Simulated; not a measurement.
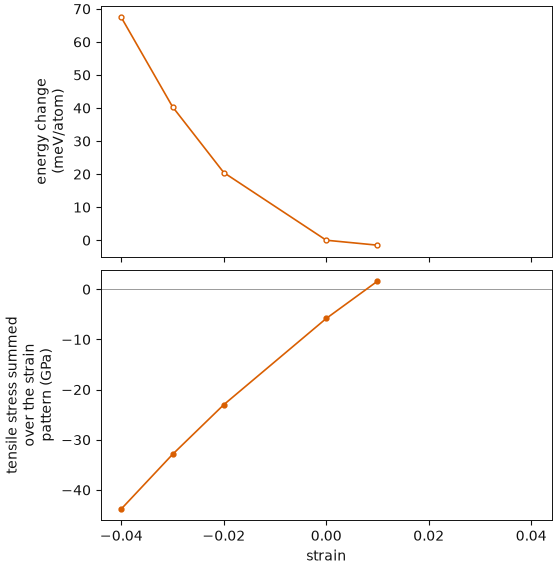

The plot gives the computed energy change and tensile stress summed over the strain pattern against strain for AlNi, space group Cmmm (No. 65).

Structure:
```
CELL_PARAMETERS angstrom
1.93869 -1.95319 0.00000
1.93869 1.95319 0.00000
0.00000 0.00000 3.09943
ATOMIC_POSITIONS crystal
Al 0.00000 0.00000 0.00000
Ni 0.50000 0.50000 0.50000
```

Method: homogeneous strain of a crystal along one Voigt pattern with engineering shear, fractional coordinates fixed, by plane-wave density functional theory with PAW datasets, free energies less that of the undisturbed cell; scalar-relativistic. Level: r2SCAN, no spin polarisation.

- wave cutoff: 500 eV
- k mesh: 18×18×16
- occupations: Gaussian
- smearing width: 0.15 eV
- k shift: (0, 0, 0) (mesh steps)
- start: as given
- strain pattern: (1, 1, 0, 0, 0, 0) (xx yy zz yz xz xy with engineering shear)

The points at strain 0.03 and 0.04 are left out of the plot. What values does the calculation give there?

```json
{"strain": "0.03", "energy change (meV/atom)": "10.88", "tensile stress summed over the strain pattern (GPa)": "14.5"}
{"strain": "0.04", "energy change (meV/atom)": "24.03", "tensile stress summed over the strain pattern (GPa)": "20.1"}
```

Caveats: no spin polarisation, a magnetic state may lie lower; reference crystal is not relaxed.

Timing: 7 of the runs behind this (r2SCAN single point; inputs of 2 atoms) needed 60 s to 1.7 min of wall time each (median 83 s), on one thread of Intel Xeon at 2.5 GHz (Skylake/Cascade Lake). Launch command: `dft run input.yaml --threads 1 --pin off --max-ram 2560MiB --backend cpu --events-out ev --progress --plain --runs-dir out`. The hosts were shared, so the times are rough. The program was a development build.
